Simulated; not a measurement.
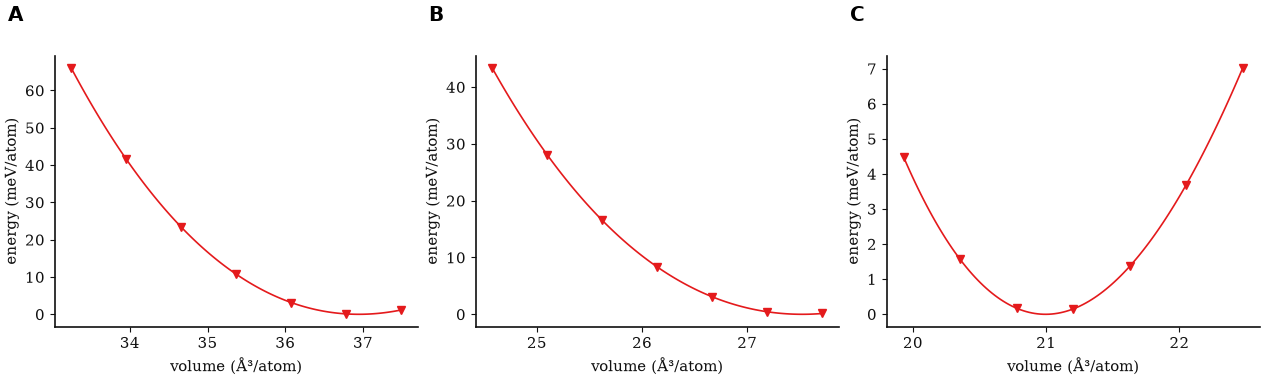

Each panel shows the energy against volume for one of these solids: In, I4/mmm (No. 139); LaBi, Fm-3m (No. 225); LiCl, P6_3mc (No. 186).

Computed with an electronic-structure code: plane-wave DFT, no spin polarisation; energies at scaled volumes of the given cell, shape and fractions fixed, counted from the fit's minimum, third-order Birch-Murnaghan fit. Level: PBE.

Match the panels to the solids.

A is LaBi (energy from 0.11 meV/atom to 65.99 meV/atom, V0 36.95 Å³/atom, B0 47.4 GPa); B is In (energy from 0.14 meV/atom to 43.34 meV/atom, V0 27.52 Å³/atom, B0 34.8 GPa); C is LiCl (energy from 0.15 meV/atom to 7.01 meV/atom, V0 21 Å³/atom, B0 24.3 GPa).

For In, limits of the calculation: the atomic fractions, and in a volume scan the shape, are frozen while scaling, which makes layered, chain and framework solids too stiff.

For LaBi, limits of the calculation: spin-orbit coupling left out, heavy elements.

For LiCl, limits of the calculation: the atomic fractions, and in a volume scan the shape, are frozen while scaling, which makes layered, chain and framework solids too stiff.

Cost: 3 timed runs behind this (PBE equation of state) took 6.5 to 20 s of wall time each, on 1 to 2 threads of various AMD EPYC, Arm Neoverse and Intel Xeon processors. The hosts were shared with other jobs. The program was a development build.
